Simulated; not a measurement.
Band-structure calculation, with input and output: ScF3 (part 2 of 2)

ScF3 (8 atoms in the cell); DFT, PBE0, plane waves, PAW, no spin polarisation; cutoff 420 eV, 4×4×4 k-mesh, fixed occupations. The structure derives from a Materials Project entry. The geometry comes from this level: r2SCAN.

Geometry of the input (Å; fractional positions):
```
2.8495  1.6451  4.6532
-2.8495  1.6451  4.6532
0.0000  -3.2903  4.6532
Sc 0.5000  0.5000  0.5000
Sc 0.0000  0.0000  0.0000
F  0.7502  0.2500  0.7498
F  0.2500  0.7498  0.7502
F  0.7498  0.7502  0.2500
F  0.2498  0.7500  0.2502
F  0.7500  0.2502  0.2498
F  0.2502  0.2498  0.7500
```

Output, continued
```
--- Forces (eV/Å), atoms counted from 1 ---
  atom   1  Sc     0.00000000     0.00000000    -0.00000000
  atom   2  Sc     0.00000000    -0.00000000    -0.00000000
  atom   3  F     -0.00002998    -0.00005193    -0.00000000
  atom   4  F     -0.00002998     0.00005193     0.00000000
  atom   5  F      0.00005996     0.00000000     0.00000000
  atom   6  F      0.00002998     0.00005193     0.00000000
  atom   7  F      0.00002998    -0.00005193    -0.00000000
  atom   8  F     -0.00005996     0.00000000    -0.00000000
  max |Σ_I F_I| component: 2.03e-20 eV/Å
--- Stress (GPa, compression-positive) ---
        0.285917       0.000000      -0.000000
        0.000000       0.285917       0.000000
        0.000000       0.000000       0.285476
  P = ⅓ Tr σ = 0.2858 GPa (2.858 kbar)
--- Band table (eV; the first three rows and the last of 13) ---
  k-point 0: bands = ["-51.2611", "-51.2481", "-28.8164", "-28.8164", "-28.8164", "-28.3412", "-28.3412", "-28.3412", "-23.9799", "-23.7063", "-23.7063", "-22.8443", "-22.8443", "-22.8443", "-5.5537", "-5.3540", "-5.3540", "-4.6115", "-4.6115", "-4.6115", "-4.1295", "-4.1295", "-4.1295", "-2.9537", "-2.9537", "-2.9536", "-2.8629", "-2.8629", "-2.8629", "-2.3569", "-2.3569", "-2.3569", "7.2378", "7.2378", "7.2378", "8.3544", "8.8725", "8.8725"]
  k-point 1: bands = ["-51.2592", "-51.2499", "-28.7567", "-28.7545", "-28.7545", "-28.4230", "-28.4199", "-28.4199", "-23.8064", "-23.5733", "-23.5733", "-23.0061", "-22.9653", "-22.9653", "-5.2973", "-5.1342", "-5.1342", "-4.4628", "-4.4099", "-4.4099", "-4.2970", "-4.2245", "-4.2245", "-3.2384", "-3.2247", "-3.2247", "-2.9242", "-2.9242", "-2.8701", "-2.4967", "-2.4966", "-2.4483", "7.4879", "7.5087", "7.5087", "8.6655", "8.6947", "8.6947"]
  k-point 2: bands = ["-51.2545", "-51.2545", "-28.6007", "-28.6007", "-28.5955", "-28.5955", "-28.5955", "-28.5955", "-23.4006", "-23.4006", "-23.2635", "-23.2635", "-23.2635", "-23.2635", "-4.7418", "-4.7418", "-4.6265", "-4.6265", "-4.6263", "-4.6263", "-3.9718", "-3.9718", "-3.8686", "-3.8686", "-3.8682", "-3.8682", "-2.7837", "-2.7837", "-2.7832", "-2.7832", "-2.6632", "-2.6632", "8.0733", "8.0733", "8.1211", "8.1211", "8.1211", "8.1211"]
  k-point 12: bands = ["-51.2545", "-51.2545", "-28.6007", "-28.6007", "-28.5955", "-28.5955", "-28.5955", "-28.5955", "-23.4006", "-23.4006", "-23.2635", "-23.2635", "-23.2635", "-23.2635", "-4.7418", "-4.7418", "-4.6264", "-4.6264", "-4.6264", "-4.6264", "-3.9718", "-3.9718", "-3.8684", "-3.8684", "-3.8684", "-3.8684", "-2.7834", "-2.7834", "-2.7834", "-2.7834", "-2.6631", "-2.6631", "8.0733", "8.0733", "8.1211", "8.1211", "8.1211", "8.1211"]
```

File bands.tsv
```
# k_distance	band_0	band_1	band_2	band_3	band_4	band_5	band_6	band_7	band_8	band_9	band_10	band_11	band_12	band_13	band_14	band_15	band_16	band_17	band_18	band_19	band_20	band_21	band_22	band_23	band_24	band_25	band_26	band_27	band_28	band_29	band_30	band_31	band_32	band_33	band_34	band_35	band_36	band_37
# fermi_ev = -2.356886
# lock_threshold_ev = 1e-6
# [0, 0, 0] at k_distance = 0.000000
# [0.5, 0.5, 0.5] at k_distance = 0.675146
# [0.7500018928, 0.2499981072, 0.5] at k_distance = 1.226411
# [0.5, -0.2499981072, 0.2499981072] at k_distance = 1.777664
# [0.5, 0, 0] at k_distance = 2.328920
# [0.3749990536, -0.3749990536, 0] at k_distance = 2.806324
# [0.6250009464, 0, 0.3749990536] at k_distance = 3.283724
# [0.5, 0, 0.5] at k_distance = 3.559356
# levels_relative_to = fermi_ev
# free_energy_ev = -9138.145089
# largest_residual_norms_ev = 1.262e-4 1.737e-4 3.905e-4 3.367e-4 3.925e-4 2.896e-4 2.565e-4 2.562e-4 3.734e-4 3.291e-4 4.345e-4 4.525e-4 4.971e-4 4.951e-4 3.174e-3 2.387e-3 1.487e-3 1.488e-3 1.500e-3 1.502e-3 1.938e-3 1.618e-3 9.195e-4 2.000e-3 2.000e-3 2.000e-3 1.083e-3 1.453e-3 1.602e-3 1.603e-3 2.051e-3 2.051e-3 9.958e-4 1.071e-3 1.228e-3 1.420e-3 1.843e-3 1.837e-3
0.000000	-48.904255	-48.891177	-26.459513	-26.459503	-26.459503	-25.984359	-25.984359	-25.984357	-21.623032	-21.349432	-21.349432	-20.487411	-20.487411	-20.487410	-3.196774	-2.997119	-2.997119	-2.254657	-2.254636	-2.254636	-1.772627	-1.772605	-1.772605	-0.596770	-0.596770	-0.596737	-0.506041	-0.506014	-0.506014	-0.000002	0.000000	0.000000	9.594680	9.594680	9.594683	10.711282	11.229390	11.229390
0.675146	-48.897660	-48.897660	-26.243787	-26.243787	-26.238603	-26.238603	-26.238603	-26.238603	-21.043759	-21.043759	-20.906630	-20.906630	-20.906630	-20.906630	-2.384959	-2.384959	-2.269545	-2.269545	-2.269545	-2.269545	-1.614932	-1.614932	-1.511555	-1.511555	-1.511555	-1.511555	-0.426500	-0.426500	-0.426500	-0.426500	-0.306257	-0.306257	10.430222	10.430222	10.477981	10.477981	10.477981	10.477981
1.226411	-48.897670	-48.897670	-26.469223	-26.469223	-26.240331	-26.240331	-25.976136	-25.976136	-21.441095	-21.441095	-20.943877	-20.943877	-20.494336	-20.494336	-3.081019	-3.081019	-2.283548	-2.283548	-1.945082	-1.945082	-1.471633	-1.471633	-1.122673	-1.122673	-0.972270	-0.972270	-0.812942	-0.812942	-0.775748	-0.775748	-0.253135	-0.253135	10.091044	10.091044	10.530706	10.530706	10.855115	10.855115
1.777664	-48.897670	-48.897670	-26.469223	-26.469223	-26.240331	-26.240331	-25.976136	-25.976136	-21.441095	-21.441095	-20.943877	-20.943877	-20.494336	-20.494336	-3.081019	-3.081019	-2.283548	-2.283548	-1.945082	-1.945082	-1.471633	-1.471633	-1.122673	-1.122673	-0.972270	-0.972270	-0.812942	-0.812942	-0.775748	-0.775748	-0.253135	-0.253135	10.091044	10.091044	10.530706	10.530706	10.855115	10.855115
2.328920	-48.897660	-48.897660	-26.243783	-26.243783	-26.238607	-26.238607	-26.238602	-26.238602	-21.043761	-21.043761	-20.906643	-20.906643	-20.906616	-20.906616	-2.384942	-2.384942	-2.269663	-2.269663	-2.269422	-2.269422	-1.614923	-1.614923	-1.511746	-1.511746	-1.511351	-1.511351	-0.426776	-0.426776	-0.426265	-0.426265	-0.306272	-0.306272	10.430211	10.430211	10.477940	10.477940	10.478033	10.478033
2.806324	-48.898567	-48.896762	-26.470574	-26.404557	-26.403035	-26.060234	-26.058234	-25.975008	-21.434652	-21.367150	-21.212285	-20.636548	-20.612392	-20.495314	-3.081495	-2.905070	-2.792226	-2.112918	-1.758439	-1.704808	-1.629783	-1.445930	-1.436130	-1.042377	-0.946624	-0.928046	-0.917891	-0.859151	-0.721482	-0.545559	-0.472666	-0.119411	9.896127	10.403308	10.416272	10.606719	10.622592	10.997625
3.283724	-48.898567	-48.896762	-26.470574	-26.404557	-26.403035	-26.060234	-26.058234	-25.975008	-21.434652	-21.367150	-21.212285	-20.636548	-20.612392	-20.495314	-3.081495	-2.905070	-2.792226	-2.112918	-1.758439	-1.704808	-1.629783	-1.445930	-1.436130	-1.042377	-0.946624	-0.928046	-0.917891	-0.859151	-0.721482	-0.545559	-0.472666	-0.119411	9.896127	10.403308	10.416272	10.606719	10.622592	10.997625
3.559356	-48.899839	-48.895446	-26.472477	-26.465953	-26.465946	-25.978879	-25.978878	-25.973400	-21.526056	-21.430053	-21.344473	-20.496684	-20.491974	-20.491973	-3.142775	-3.083925	-3.003716	-2.300965	-1.542882	-1.542863	-1.296629	-1.236056	-1.132409	-1.132406	-1.112822	-1.112806	-0.954430	-0.954429	-0.715486	-0.531687	-0.531647	-0.004323	9.639541	10.508999	10.509002	10.553037	10.553049	11.216974
```

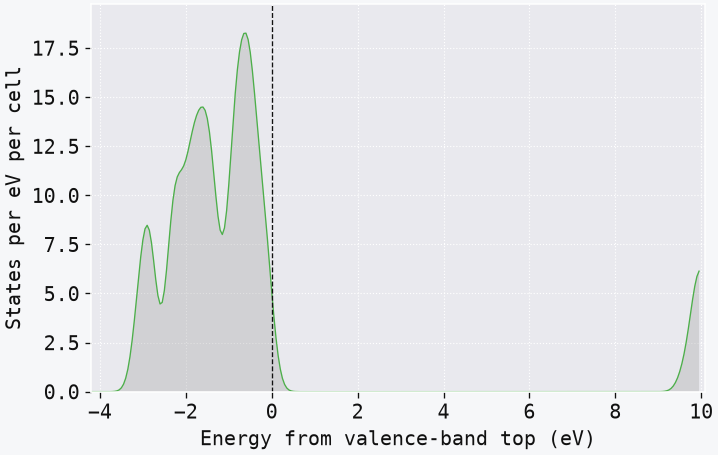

**Figure 1.** Density of states (the curve is built from the levels of the k mesh with Gaussians 0.4 eV wide, which also blur the band edges), with energies from the valence-band top. There is a gap of 9.59 eV on the k-point mesh. Small ripples come from the finite k-point mesh.

Results in brief

| quantity | value |
| --- | --- |
| outcome | converged |
| space group (tolerance 0.01 Å) | Pm-3m (221) |
| electrons treated | 64 |
| free energy | −9138.1451 eV |
| Fermi energy | −2.357 eV |
| gap on the k-point mesh | 9.59 eV |
| pressure | 0.29 GPa |
| largest force (length of the vector) | under 0.001 eV/Å |
| hardware | 4 threads of Intel Xeon (Granite Rapids), 32 GiB of memory available, shared host |
| wall time | 48 s (CPU time 2.8 min) |
| peak memory | 2 GiB |

Remarks

Warnings of the run: the exchange loop's threshold is looser than advised for the stress; the SCF threshold is looser than advised for the printed stress.
